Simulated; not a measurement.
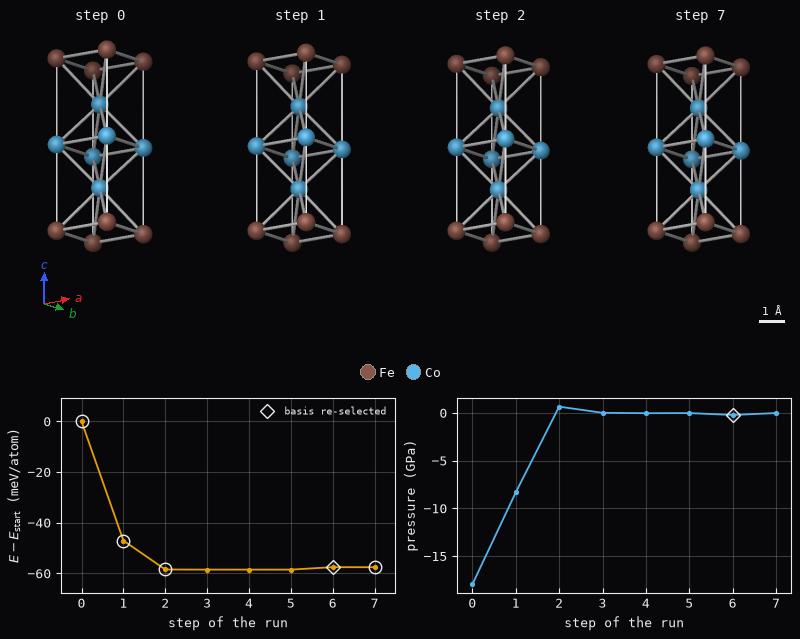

Frames of a relaxation of solid FeCo3 (set up in P4/mmm), marked on the history of the run. Style: ball-and-stick. Shown: the cell of the calculation, from a free direction.

Case: relaxed again under DFT LDA, scalar-relativistic, plane waves, PAW.

Computed with DFT LDA, scalar-relativistic, plane waves, PAW. (plane-wave cutoff 420 eV; k-point mesh 16 × 16 × 6; occupations gaussian; smearing width 0.1 eV; collinear spin; cell and atoms relaxed; force threshold 0.005 eV/Å; at most 50 steps)

> What happens along the run?

The run was cut off at its time limit before the relaxation converged, so the last structure is only a point on the way. After 6 accepted moves (7 points after the start) the energy has fallen by 57.5 meV per atom. The largest force component goes from 0.0047 to under 0.0001 eV/Å. Pressure: −17.95 GPa at the start and 0.00 GPa at the end. The SCF was repeated once at an unchanged geometry on a basis and grid sized afresh for the cell, which shifted the energy by 1.0 meV per atom at most. The largest moves relative to the cell, 0.020 Å, are those of Co atoms. Fe stays in place. The drawn cell changes as follows: a = b 2.498 → 2.427 Å (−2.8 %), c 7.143 → 6.906 Å (−3.3 %); the volume changes by −8.7 %. Some distances before and after: Co–Fe 2.550 → 2.457 Å, Fe–Fe 2.498 → 2.427 Å, Co–Co 2.498 → 2.427 Å, Co–Co 2.474 → 2.412 Å. The space group stays P4/mmm (No. 123). Cost: 9.3 min on 1 thread of Arm Neoverse V2 (shared host), peak memory 1 GiB. Energy changes below include the shifts from bases selected anew. From step 0 to 1: volume −5.0 %, energy −47.0 meV per atom. From step 1 to 2: volume −4.1 %, energy −11.4 meV per atom. From step 2 to 7: volume +0.2 %, energy +0.9 meV per atom.
